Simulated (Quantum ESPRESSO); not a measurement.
Run report: AlRh, geometry relaxation (part 2 of 2)

Continued. System: AlRh (P4/mmm, 2 atoms in the cell). Method: Kohn-Sham DFT of a periodic cell, PBEsol, GBRV 1.5 PBEsol, no spin polarisation (Quantum ESPRESSO 7.5); cutoff 612.26 eV, 9×9×9 k-mesh, fermi-dirac of 0.05 eV. The structure derives from a Materials Project entry.

Geometry of the input (Å; fractional positions):
```
2.9773  0.0000  0.0000
0.0000  2.9773  0.0000
0.0000  0.0000  3.0964
Rh 0.5000  0.5000  0.5000
Al 0.0000  0.0000  0.0000
```

**Output, continued**
```
   -31.0311 -30.9681 -30.9031   7.5840  10.6962  11.7736  12.5615  13.1194
    13.6850  16.4344  20.0592  23.6433  24.7917  26.9041  29.3316

          k = 0.0000 0.2222 0.4274 (   935 PWs)   bands (ev):

   -31.0521 -30.9661 -30.9014   8.5431   9.9348  11.9424  12.6854  12.9025
    13.7300  15.5900  21.1338  22.5826  25.9321  26.0498  28.0531

          k = 0.0000 0.3333 0.0000 (   932 PWs)   bands (ev):

   -31.0245 -30.9543 -30.9048   7.0037  10.7969  11.4384  12.6571  13.0309
    14.1264  16.5205  22.7955  23.0655  23.7894  27.2613  28.6232

          k = 0.0000 0.3333 0.1068 (   935 PWs)   bands (ev):

   -31.0233 -30.9654 -30.9039   7.1777  10.8186  11.5104  12.5925  13.0602
    13.9749  16.6497  21.2673  23.7903  24.0965  27.7569  28.2010

          k = 0.0000 0.3333 0.2137 (   932 PWs)   bands (ev):

   -31.0202 -30.9937 -30.9016   7.6475  10.7885  11.7755  12.5139  13.1340
    13.6241  16.8261  19.6593  23.4988  24.8186  26.9577  29.3462

          k = 0.0000 0.3333 0.3205 (   937 PWs)   bands (ev):

   -31.0257 -31.0166 -30.8990   8.2446  10.6732  12.2010  12.5517  13.1846
    13.3040  16.3567  19.1399  22.3035  25.4878  26.9473  29.4545

          k = 0.0000 0.3333 0.4274 (   936 PWs)   bands (ev):

   -31.0465 -31.0143 -30.8973   8.6758  10.6000  12.4797  12.7528  13.0289
    13.3049  15.5167  19.7852  20.9460  25.7819  26.9868  29.7094

          k = 0.0000 0.4444 0.0000 (   938 PWs)   bands (ev):

   -31.0566 -30.9514 -30.9021   8.3097   9.7646  11.6032  12.3664  12.7622
    14.1744  16.1185  22.5184  24.3747  25.3644  26.6865  27.4678

          k = 0.0000 0.4444 0.1068 (   940 PWs)   bands (ev):

   -31.0552 -30.9625 -30.9012   8.4516   9.7848  11.6902  12.4317  12.7951
    14.0274  16.1126  22.0847  23.5957  25.6672  26.1116  27.4635

          k = 0.0000 0.4444 0.2137 (   933 PWs)   bands (ev):

   -31.0519 -30.9905 -30.8989   8.6981   9.9951  11.9487  12.6223  12.8800
    13.6831  16.0498  20.8167  22.2006  26.0112  26.1854  27.9700

          k = 0.0000 0.4444 0.3205 (   935 PWs)   bands (ev):

   -31.0481 -31.0222 -30.8963   8.7426  10.5900  12.3595  12.8843  12.9801
    13.3308  15.7759  19.5610  20.8301  25.8136  27.1295  29.4863

          k = 0.0000 0.4444 0.4274 (   940 PWs)   bands (ev):

   -31.0456 -31.0428 -30.8946   8.6900  11.1512  12.8447  13.0482  13.0854
    13.1181  15.2361  19.0325  19.8757  25.5818  28.2917  29.6483

          k = 0.1111 0.1111 0.0000 (   953 PWs)   bands (ev):

   -30.9611 -30.9306 -30.9295   5.5086  11.0859  11.1137  13.6724  13.7352
    13.8157  19.8329  20.2939  20.6545  24.8254  26.6586  30.1399

          k = 0.1111 0.1111 0.1068 (   945 PWs)   bands (ev):

   -30.9725 -30.9296 -30.9285   5.7167  11.1438  11.1709  13.4756  13.6101
    13.7717  19.5184  20.1658  20.6102  26.0099  26.3671  30.4989

          k = 0.1111 0.1111 0.2137 (   943 PWs)   bands (ev):

   -31.0013 -30.9271 -30.9261   6.3199  11.1554  11.3258  13.1314  13.1488
    13.8344  17.7389  20.9631  21.3785  25.7129  27.8117  29.5642

          k = 0.1111 0.1111 0.3205 (   941 PWs)   bands (ev):

   -31.0339 -30.9242 -30.9233   7.2544  10.6867  11.5321  12.6799  13.0497
    13.9046  16.3317  21.7998  22.4491  25.2004  27.2932  29.2256

          k = 0.1111 0.1111 0.4274 (   931 PWs)   bands (ev):

   -31.0551 -30.9224 -30.9214   8.3995   9.6939  11.7131  12.3638  13.1599
    13.9512  15.6116  22.2427  23.7608  25.1953  25.4064  28.1581

          k = 0.1111 0.2222 0.0000 (   946 PWs)   bands (ev):

   -30.9736 -30.9572 -30.9261   6.1690  11.2026  11.3028  13.1937  13.2519
    13.8380  18.0441  20.9743  21.7314  24.3445  27.8005  30.3434

          k = 0.1111 0.2222 0.1068 (   946 PWs)   bands (ev):

   -30.9726 -30.9684 -30.9252   6.3634  11.3024  11.3339  12.9966  13.2775
    13.6546  18.3147  20.4603  21.2573  25.4537  27.8035  29.7252

          k = 0.1111 0.2222 0.2137 (   943 PWs)   bands (ev):

   -30.9970 -30.9696 -30.9227   6.9185  11.2885  11.5473  12.6629  13.2164
    13.4006  18.2247  19.4099  21.9257  25.7337  28.4105  28.7498

          k = 0.1111 0.2222 0.3205 (   941 PWs)   bands (ev):

   -31.0292 -30.9665 -30.9199   7.7465  10.8587  11.7521  12.4659  13.1495
    13.4712  16.7473  20.2430  22.7251  24.5331  27.2460  29.0013

          k = 0.1111 0.2222 0.4274 (   934 PWs)   bands (ev):

   -31.0502 -30.9645 -30.9181   8.6438  10.1253  11.9419  12.1823  13.5163
    13.5369  15.7111  21.2918  22.8746  23.7232  26.2604  28.5007

          k = 0.1111 0.3333 0.0000 (   940 PWs)   bands (ev):

   -31.0227 -30.9528 -30.9217   7.1953  10.8499  11.5403  12.6985  12.9182
    13.9175  16.6540  21.9606  23.1585  23.8211  28.0795  28.6121

          k = 0.1111 0.3333 0.1068 (   939 PWs)   bands (ev):

   -31.0215 -30.9639 -30.9208   7.3625  10.9138  11.5757  12.5376  13.0486
    13.7464  16.8259  21.5223  22.2776  24.8631  27.1851  28.9193

          k = 0.1111 0.3333 0.2137 (   938 PWs)   bands (ev):

   -31.0184 -30.9920 -30.9184   7.8117  10.9563  11.7242  12.4340  13.1952
    13.3967  17.1314  19.8502  22.7639  24.3465  27.2115  29.0387

          k = 0.1111 0.3333 0.3205 (   942 PWs)   bands (ev):

   -31.0240 -31.0148 -30.9156   8.3779  10.8474  11.9212  12.4511  13.2803
    13.3646  16.7667  19.2054  22.5450  23.5622  27.9454  28.8483

          k = 0.1111 0.3333 0.4274 (   944 PWs)   bands (ev):

   -31.0446 -31.0125 -30.9139   8.7858  10.7742  11.9302  12.3748  13.4334
    13.8301  15.7314  19.8705  21.0743  23.9936  27.4486  28.2163

          k = 0.1111 0.4444 0.0000 (   941 PWs)   bands (ev):

   -31.0546 -30.9499 -30.9189   8.4727   9.8147  11.7278  12.4129  12.7660
    13.9721  16.1198  22.3979  24.2064  24.7595  26.2493  26.6663

          k = 0.1111 0.4444 0.1068 (   946 PWs)   bands (ev):

   -31.0533 -30.9609 -30.9179   8.5957   9.8842  11.7996  12.1892  13.0913
    13.8095  16.1446  22.2191  23.4784  24.6859  25.3392  27.8824

          k = 0.1111 0.4444 0.2137 (   940 PWs)   bands (ev):

   -31.0500 -30.9888 -30.9155   8.8054  10.1758  11.8853  12.1697  13.4590
    13.5444  16.1659  21.0074  22.4972  23.8142  26.1489  28.5677

          k = 0.1111 0.4444 0.3205 (   939 PWs)   bands (ev):

   -31.0462 -31.0204 -30.9128   8.8542  10.7607  11.9280  12.3202  13.3845
    13.9263  16.0110  19.6545  20.9256  24.0734  27.2307  28.3372

          k = 0.1111 0.4444 0.4274 (   951 PWs)   bands (ev):

   -31.0437 -31.0409 -30.9111   8.8134  11.3503  11.9628  12.1405  14.0066
    14.1661  15.4288  19.0695  19.7844  24.3151  27.7482  28.1268

          k = 0.2222 0.2222 0.0000 (   943 PWs)   bands (ev):

   -30.9705 -30.9680 -30.9533   6.7856  11.2350  11.6075  12.8272  13.1815
    13.4441  18.0875  19.6376  22.7255  24.2676  28.4731  29.7643

          k = 0.2222 0.2222 0.1068 (   943 PWs)   bands (ev):

   -30.9696 -30.9670 -30.9644   6.9639  11.3594  11.6191  12.8660  13.0127
    13.2340  18.4659  19.7839  21.2818  25.5716  28.4577  28.9238

          k = 0.2222 0.2222 0.2137 (   945 PWs)   bands (ev):

   -30.9928 -30.9666 -30.9643   7.4638  11.5257  11.6204  12.7936  12.8316
    12.9800  19.1585  19.3907  20.3742  26.8233  27.0788  27.0892

          k = 0.2222 0.2222 0.3205 (   950 PWs)   bands (ev):

   -31.0247 -30.9635 -30.9613   8.1788  11.1626  11.5433  12.5616  13.0858
    13.2735  17.4138  20.5611  20.9054  25.1024  25.2807  28.0454

          k = 0.2222 0.2222 0.4274 (   944 PWs)   bands (ev):

   -31.0454 -30.9614 -30.9593   8.8742  10.5734  11.4378  12.4815  13.1795
    14.1463  15.9947  21.4875  21.7470  23.7867  23.8509  28.3200

          k = 0.2222 0.3333 0.0000 (   937 PWs)   bands (ev):

   -31.0180 -30.9644 -30.9490   7.7155  10.8748  11.8867  12.7569  12.8036
    13.4487  16.8621  20.2577  23.6644  23.9885  26.8482  28.5960

          k = 0.2222 0.3333 0.1068 (   940 PWs)   bands (ev):

   -31.0168 -30.9634 -30.9599   7.8619  11.0117  11.7911  12.4997  13.0903
    13.2859  17.1437  20.4160  22.2390  24.5518  26.8595  28.4160

          k = 0.2222 0.3333 0.2137 (   941 PWs)   bands (ev):

   -31.0138 -30.9879 -30.9607   8.2487  11.2704  11.4608  12.5983  12.9511
    13.3671  17.7642  20.3283  20.8357  24.9485  25.2690  27.9127

          k = 0.2222 0.3333 0.3205 (   946 PWs)   bands (ev):

   -31.0195 -31.0103 -30.9576   8.7278  11.0489  11.3563  12.6533  13.4111
    13.5596  17.7549  19.2990  21.2990  23.2150  25.7979  26.5072

          k = 0.2222 0.3333 0.4274 (   951 PWs)   bands (ev):

   -31.0399 -31.0081 -30.9557   9.0762  10.8906  11.1526  12.6434  13.6348
    14.6228  16.3113  19.8658  21.2535  22.4381  24.9541  26.7267

          k = 0.2222 0.4444 0.0000 (   954 PWs)   bands (ev):

   -31.0496 -30.9612 -30.9461   8.7842  10.0659  12.0899  12.5341  12.8379
    13.5110  16.0837  21.3800  22.7008  25.2439  25.7609  27.1665

          k = 0.2222 0.4444 0.1068 (   946 PWs)   bands (ev):

   -31.0483 -30.9603 -30.9570   8.8697  10.2218  11.8636  12.2496  13.3470
    13.5011  16.1841  21.5195  22.8666  23.4543  25.5446  27.8458

          k = 0.2222 0.4444 0.2137 (   945 PWs)   bands (ev):

   -31.0451 -30.9847 -30.9576   9.0434  10.6005  11.3343  12.5336  13.0729
    14.2265  16.4121  21.2974  21.8516  23.3399  23.7814  28.1486

          k = 0.2222 0.4444 0.3205 (   946 PWs)   bands (ev):

   -31.0414 -31.0160 -30.9546   9.1484  10.8770  11.1223  12.6341  13.5177
    14.7938  16.6038  19.7115  21.0192  22.5181  24.7688  26.8579

          k = 0.2222 0.4444 0.4274 (   958 PWs)   bands (ev):

   -31.0390 -31.0363 -30.9526   9.1524  10.9806  11.0802  12.5747  14.5946
    15.2375  16.2440  18.9626  19.5785  22.8209  25.5907  25.9806

          k = 0.3333 0.3333 0.0000 (   946 PWs)   bands (ev):

   -31.0136 -31.0117 -30.9447   8.3895  10.7716  12.3657  12.7940  12.8739
    13.0430  16.5673  19.5088  22.6247  24.7274  26.6075  28.6672

          k = 0.3333 0.3333 0.1068 (   947 PWs)   bands (ev):

   -31.0124 -31.0105 -30.9556   8.5049  10.9060  11.9847  12.4861  13.2328
    13.2372  16.9381  19.5450  22.8050  23.1181  27.3610  28.4794

          k = 0.3333 0.3333 0.2137 (   950 PWs)   bands (ev):

   -31.0094 -31.0076 -30.9831   8.8035  11.0244  11.3785  12.6213  13.4457
    13.5850  17.8850  19.5526  20.9882  23.3762  25.5795  26.2804

          k = 0.3333 0.3333 0.3205 (   948 PWs)   bands (ev):

   -31.0144 -31.0059 -31.0043   9.1622  10.8344  10.8815  13.5210  13.5787
    13.9611  18.9733  19.1565  19.4130  23.8903  24.2565  24.4304

          k = 0.3333 0.3333 0.4274 (   956 PWs)   bands (ev):

   -31.0345 -31.0038 -31.0021   9.4157  10.6102  10.6509  13.6467  13.9154
    15.2684  17.0728  19.1660  20.5829  22.4734  23.3647  24.9448

          k = 0.3333 0.4444 0.0000 (   953 PWs)   bands (ev):

   -31.0439 -31.0091 -30.9418   8.8965  10.6775  12.6316  12.6784  13.0202
    13.0536  15.8829  20.0464  21.2516  25.0335  26.6434  28.8179

          k = 0.3333 0.4444 0.1068 (   956 PWs)   bands (ev):

   -31.0427 -31.0080 -30.9527   8.9887  10.8114  11.8661  12.4279  13.3130
    13.8614  16.0803  20.0847  21.3041  23.6520  26.7393  27.6327

          k = 0.3333 0.4444 0.2137 (   952 PWs)   bands (ev):

   -31.0396 -31.0051 -30.9800   9.2269  10.8634  11.1011  12.6370  13.5965
    14.7617  16.6197  19.9247  21.2244  22.4900  24.4466  26.5627

          k = 0.3333 0.4444 0.3205 (   951 PWs)   bands (ev):

   -31.0360 -31.0110 -31.0017   9.4863  10.5607  10.6577  13.5979  13.8515
    15.4673  17.3261  19.1187  20.4093  22.5929  23.0649  25.0451

          k = 0.3333 0.4444 0.4274 (   947 PWs)   bands (ev):

   -31.0337 -31.0310 -30.9996   9.5973  10.4067  10.4476  13.8430  14.7803
    16.2595  17.4900  18.2491  19.4574  22.1632  23.6726  24.0401

          k = 0.4444 0.4444 0.0000 (   964 PWs)   bands (ev):

   -31.0404 -31.0401 -30.9391   8.8705  11.2684  12.7682  12.7924  13.1582
    13.2086  15.4648  19.4491  20.1947  24.7641  27.9081  28.9758

          k = 0.4444 0.4444 0.1068 (   946 PWs)   bands (ev):

   -31.0392 -31.0389 -30.9498   8.9767  11.3954  11.9147  12.1248  14.0563
    14.1222  15.6214  19.4318  20.0378  23.9384  27.2306  27.5780

          k = 0.4444 0.4444 0.2137 (   946 PWs)   bands (ev):

   -31.0361 -31.0358 -30.9769   9.2665  10.9440  11.0574  12.5762  14.7237
    15.2553  16.3365  19.0814  19.7668  22.9070  25.3182  25.5433

          k = 0.4444 0.4444 0.3205 (   952 PWs)   bands (ev):

   -31.0326 -31.0323 -31.0076   9.6419  10.3921  10.4478  13.7328  14.9382
    16.3159  17.5682  18.2286  19.4958  22.4121  23.6443  23.6849

          k = 0.4444 0.4444 0.4274 (   950 PWs)   bands (ev):

   -31.0303 -31.0300 -31.0276   9.9123  10.1071  10.1321  14.7973  15.0032
    17.2720  17.6349  18.5889  18.7456  22.1774  22.3804  22.8967

     the Fermi energy is    15.5196 ev

!    total energy              =    -177.98155785 Ry
     estimated scf accuracy    <          4.0E-11 Ry
     smearing contrib. (-TS)   =      -0.00044437 Ry
     internal energy E=F+TS    =    -177.98111349 Ry

     The total energy is F=E-TS. E is the sum of the following terms:
     one-electron contribution =     -54.82710447 Ry
     hartree contribution      =      40.13576102 Ry
     xc contribution           =     -34.19604495 Ry
     ewald contribution        =    -129.09372508 Ry

     convergence has been achieved in  10 iterations

     negative rho (up, down):  5.539E-02 0.000E+00

     Forces acting on atoms (cartesian axes, Ry/au):

     atom    1 type  1   force =     0.00000000    0.00000000    0.00000000
     atom    2 type  2   force =     0.00000000    0.00000000    0.00000000

     Total force =     0.000000     Total SCF correction =     0.000000

     Computing stress (Cartesian axis) and pressure

     negative rho (up, down):  5.539E-02 0.000E+00
          total   stress  (Ry/bohr**3)                   (kbar)     P=      -83.07
  -0.00044189   0.00000000   0.00000000          -65.00        0.00        0.00
   0.00000000  -0.00044189   0.00000000            0.00      -65.00        0.00
   0.00000000   0.00000000  -0.00081036            0.00        0.00     -119.21

     BFGS Geometry Optimization
     Energy error            =      0.0E+00 Ry
     Gradient error          =      0.0E+00 Ry/Bohr

     bfgs converged in   1 scf cycles and   0 bfgs steps
     (criteria: energy <  1.0E-05 Ry, force <  4.0E-04 Ry/Bohr)

     End of BFGS Geometry Optimization

     Final energy             =    -177.9815578546 Ry
Begin final coordinates

ATOMIC_POSITIONS (alat)
Rh               0.5000000000        0.5000000000        0.5200000000
Al               0.0000000000        0.0000000000        0.0000000000
End final coordinates

=------------------------------------------------------------------------------=
   JOB DONE.
=------------------------------------------------------------------------------=
```

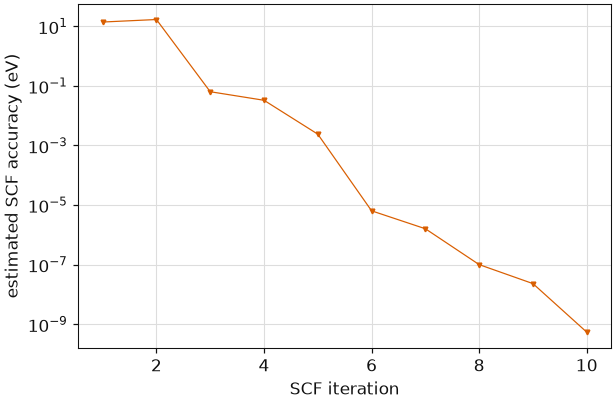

Convergence of the self-consistent field: estimated SCF accuracy against the iteration. The field takes 10 iterations in all.

**Results in brief**

| quantity | value |
| --- | --- |
| outcome | converged |
| space group (tolerance 0.01 Å) | P4/mmm (123) |
| electrons treated | 18 |
| free energy | −2421.5625 eV |
| gap on the k-point mesh | none (metallic) |
| pressure | −8.31 GPa |
| final volume | 27.45 Å³ |
| largest force (length of the vector) | under 0.001 eV/Å |
| hardware | 2 threads of Intel Xeon (Granite Rapids), 128 GiB of memory available, shared host |
| wall time | 5.9 s (CPU time 11 s) |
| peak memory | 0.24 GiB |

**Notes**

Notes on the run: negative rho.
